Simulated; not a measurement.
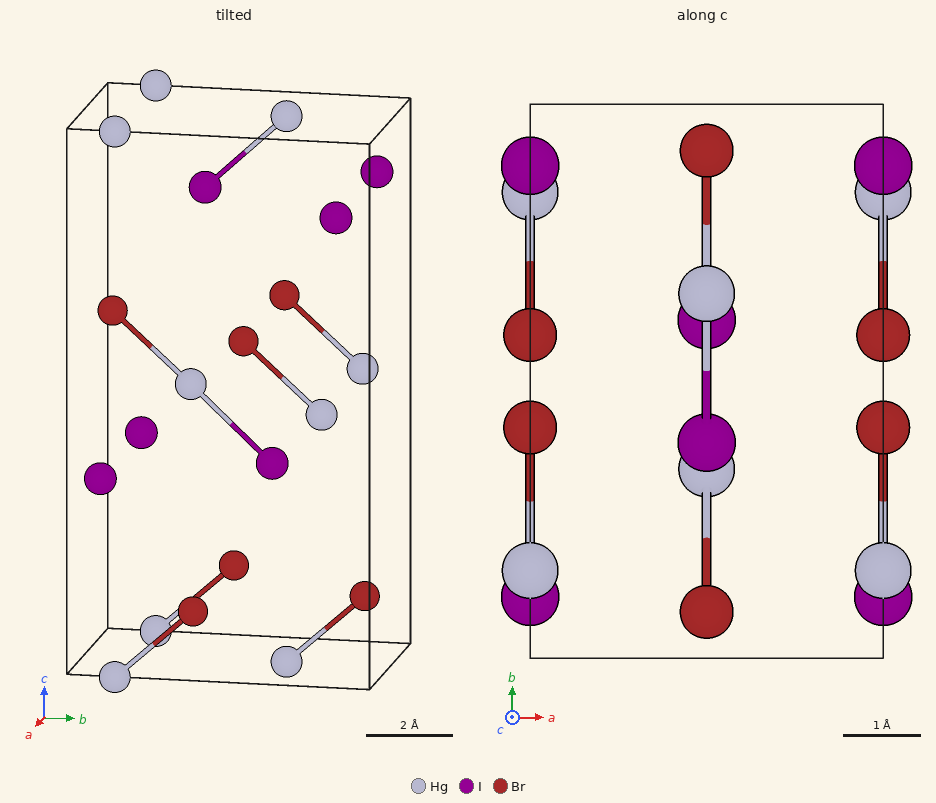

The figure gives a ball-and-stick picture of the atoms, viewed slightly off an axis and along the c axis. The wireframe shows the conventional unit cell.

HgIBr, space group Cmc2_1 (No. 36), a = 4.592 Å, b = 7.202 Å, c = 13.077 Å, α = 90.00°, β = 90.00°, γ = 90.00°. It goes back to a structure listed in the Materials Project. The cell was then strained or its atoms displaced on purpose. It went into a calculation with the program.

This one geometry was computed with an electronic-structure code (DFT, plane waves, PAW) at three levels of theory: PBE, r2SCAN and HSE06.

Q: How does the band gap change with the level of theory?

A: PBE: a gap of 2.01 eV, indirect; r2SCAN: a gap of 2.41 eV, indirect; HSE06: a gap of 3.00 eV, indirect.

Q: Collect the results in a table.

A:
| level | cutoff (eV) | k-mesh of the run's cell | gap (eV) | pressure (GPa) |
| --- | --- | --- | --- | --- |
| PBE | 420 | 6×6×2 | 2.01 | 1.8 |
| r2SCAN | 500 | 6×6×2 | 2.41 | 0.7 |
| HSE06 | 420 | 4×4×2 | 3.00 | 0.9 |

Gaps are taken on the k-mesh, the band path or extra points of each run.

Wall time of the runs with 6 atoms in the input: PBE single point, 8.8 s; r2SCAN single point, 19 s; HSE06 single point, 2.9 min. They ran on 4 threads of Arm Neoverse V1. Each time covers all that its run computed. The hosts were shared, so the times are rough. The program was a development build.
